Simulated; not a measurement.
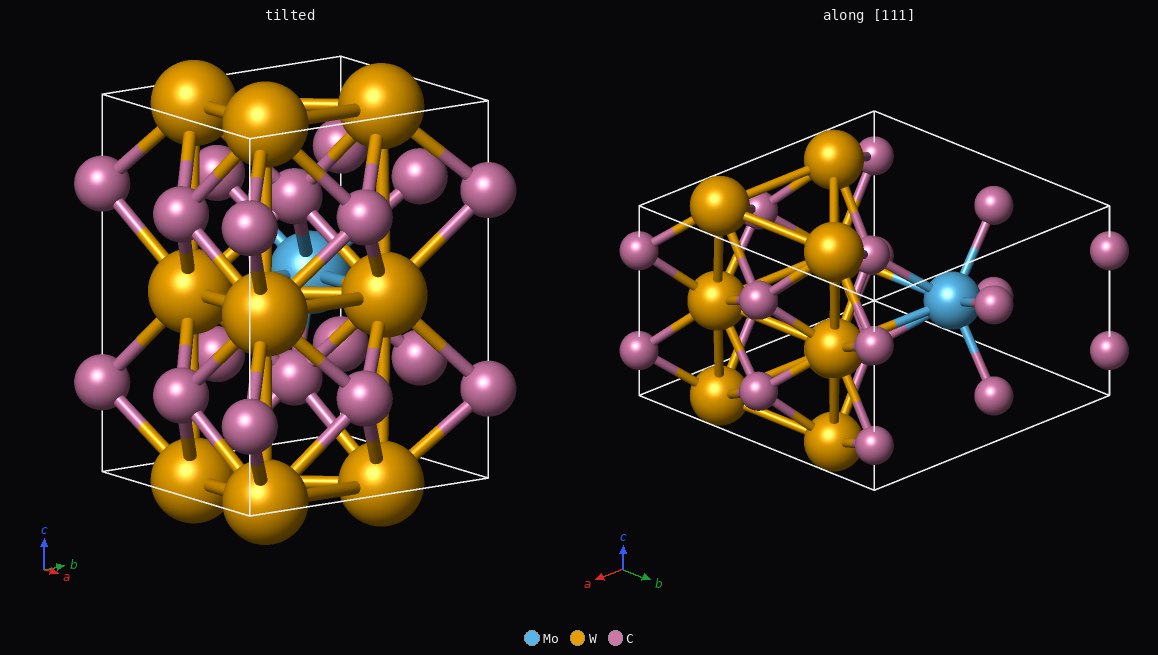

The crystal in a ball-and-stick representation, seen slightly off an axis and along [111]. Lines trace the edges of the conventional unit cell.

- The material is MoW₆C₈.
- The space group is P-6m2 (No. 187); the lattice is primitive hexagonal.
- Atoms per cell: 15 (1 Mo, 6 W, 8 C).
- Taking every contact within bonding distance, one finds Mo 12, W 12 to 14 (mean 13.0) and C 5 to 6 (mean 5.2).

The initial geometry was a structure listed in the Materials Project, repeated into a supercell with a point defect put in. The atoms were relaxed in a fixed cell with DFT PBEsol, scalar-relativistic, plane waves, PAW.

The PBEsol relaxation behind this (15 atoms in its input) needed 11 s on 4 threads of Intel Xeon 6975P-C (Granite Rapids), with a peak memory of 0.65 GiB. The host was shared, so the time is rough. The program was a development build.
